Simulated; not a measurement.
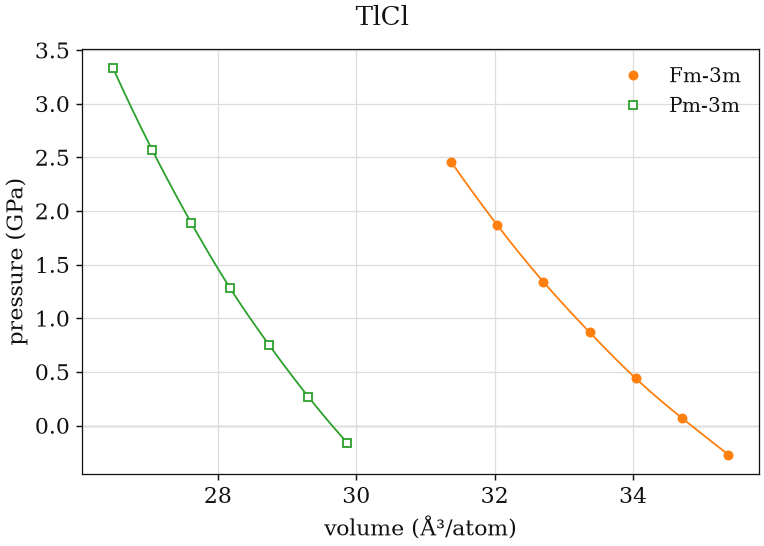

The plot gives the computed pressure against volume, with one curve for each structure, for TlCl.

Computed with an electronic-structure code: plane-wave DFT, no spin polarisation; energies at scaled volumes of the given cell, shape and fractions fixed, counted from the fit's minimum, third-order Birch-Murnaghan fit. Level: PBE.

- k mesh: 7×7×7
- occupations: Fermi–Dirac
- smearing width: 0.05 eV
- potentials: built-in PAW
- wave cutoff: 420 eV
- density cutoff: 1680 eV

Give the values behind the plot as a table.

Fm-3m:
```tsv
volume (Å³/atom)	pressure (GPa)
31.37	2.46
32.04	1.87
32.70	1.34
33.37	0.87
34.04	0.44
34.71	0.07
35.37	-0.27
```

Pm-3m:
```tsv
volume (Å³/atom)	pressure (GPa)
26.49	3.33
27.05	2.57
27.62	1.89
28.18	1.28
28.74	0.75
29.31	0.27
29.87	-0.16
```

Caveats: spin-orbit coupling left out, heavy elements.

Of two timed runs behind this (PBE equation of state; inputs of 2 atoms), the shorter took 5.8 s of wall time and the longer 19 s, on 1 to 2 threads of Arm Neoverse V1 or Intel Xeon at 2.3 GHz. The hosts were shared, and the program was a development build.
